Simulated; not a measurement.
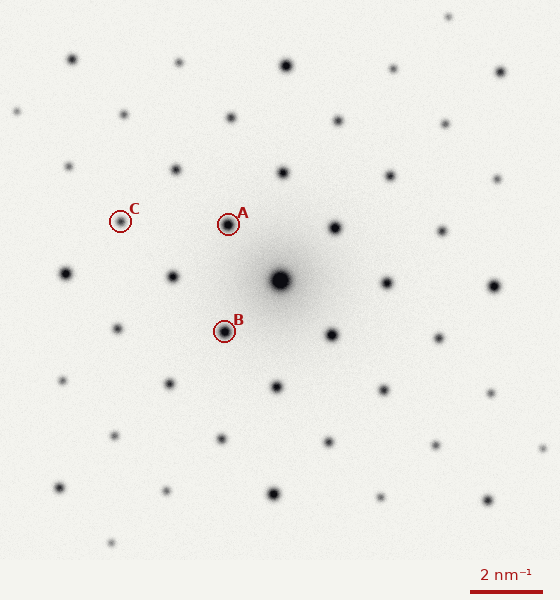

Simulated selected-area electron diffraction pattern (300 kV, kinematic approximation, thin crystal, B = 1 Å² for all atoms). The zone axis points towards the electron source and the pattern is seen from the source side.

Crystal: Si, space group Im-3m (No. 229), a = 6.693 Å. Structure: the geometry relaxed with DFT PBEsol, scalar-relativistic, plane waves, PAW.

```
Si
1.0
     6.69282    0.00000    0.00000
     0.00000    6.69282    0.00000
     0.00000    0.00000    6.69282
Si
12
Direct
  0.00000 0.50000 0.25000
  0.00000 0.25000 0.50000
  0.25000 0.50000 0.00000
  0.50000 0.25000 0.00000
  0.50000 0.00000 0.25000
  0.25000 0.00000 0.50000
  0.50000 0.00000 0.75000
  0.50000 0.75000 0.00000
  0.75000 0.00000 0.50000
  0.00000 0.75000 0.50000
  0.00000 0.50000 0.75000
  0.75000 0.50000 0.00000
```

Spot A is indexed -1 -1 0 and spot B 1 -1 0.

> Give hkl for C.

C = 2A + B = -1 -3 0 (d = 2.116 Å).

> Find the zone axis.

The cross product of A and B is parallel to [001]; every spot obeys hu + kv + lw = 0.

The PBEsol cell relaxation behind this (6 atoms in its input) took 17 s of wall time on one thread (processor not recorded). The program was a development build.
